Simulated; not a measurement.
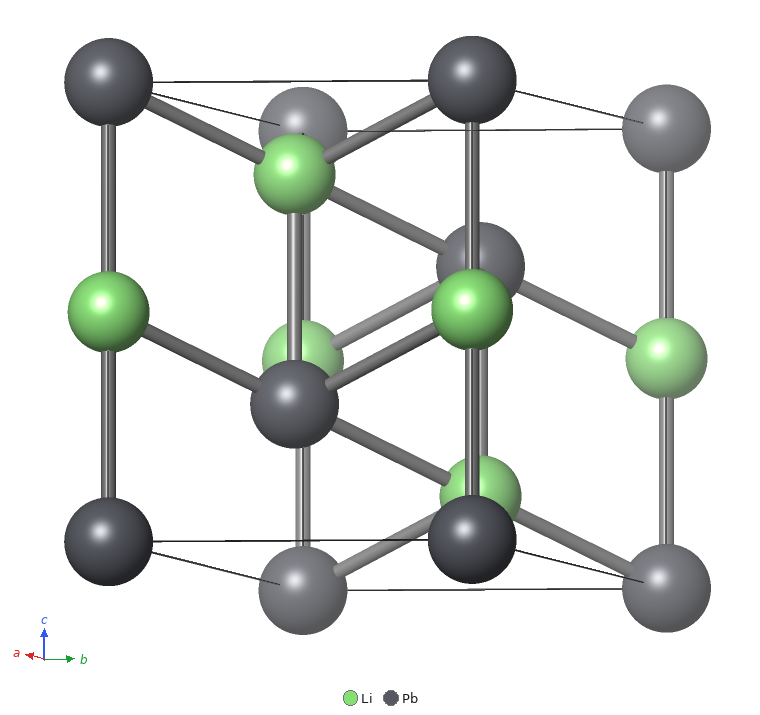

This ball-and-stick model is shown from a general direction. The frame is the conventional unit cell; atoms at its boundary are shown with their periodic copies.

LiPb, space group R-3m (No. 166), a = 4.91 Å, b = 4.91 Å, c = 6.28 Å, α = 90.00°, β = 90.00°, γ = 120.00°.

All computed values are from DFT PBEsol, scalar-relativistic, plane waves, PAW. Settings: E_cut = 420 eV, k-points about 0.15 Å⁻¹ apart, Gaussian smearing of 0.15 eV, no spin polarisation.

What does the calculation say: metal or gapped?

Answer. A metal: bands cross the Fermi level.

What is the pressure at this volume?

Answer. The computed pressure is -0.2 GPa (stretched: it would shrink). The stress isn't hydrostatic: its largest component is 1.1 GPa in size.

The model was built from a structure as deposited in the Crystallography Open Database. The cell was then strained or its atoms displaced on purpose. A calculation with the program used it as input.

The PBEsol single point behind this (2 atoms in its input) took 8.4 s on one thread of Arm Neoverse V1, with a peak memory of 0.37 GiB. The host was shared with other jobs. The program was a development build.
